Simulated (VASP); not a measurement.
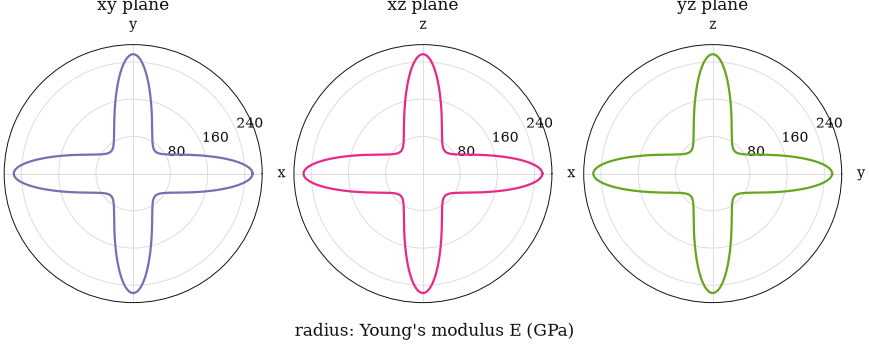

The plot gives the computed Young's modulus as a function of direction in the xy, xz and yz planes.

How it was computed, with VASP 6.6.1: plane-wave DFT, no spin polarisation; elastic constants in Voigt order on the axes of the given cell. Level: PBEsol.

Question: For which of these solids was it computed?
A. Ge, Fd-3m (No. 227), 22.8 Å³/atom
B. Cu₃N, Pm-3m (No. 221), 13.4 Å³/atom
C. BaO, Fm-3m (No. 225), 21.2 Å³/atom

Answer: B, Cu₃N: E along x, y, z: 257, 257, 257 GPa. The others give: BaO, E along x, y, z: 120, 120, 120 GPa; Ge, E along x, y, z: 89, 89, 89 GPa.

Run times: 3 timed runs behind this (PBEsol elastic-constant) took 3.6 to 70 min of wall time each, on one MPI rank of Intel Xeon 6975P-C (Granite Rapids) or Intel Xeon Platinum 8488C (Sapphire Rapids). Shared hosts.
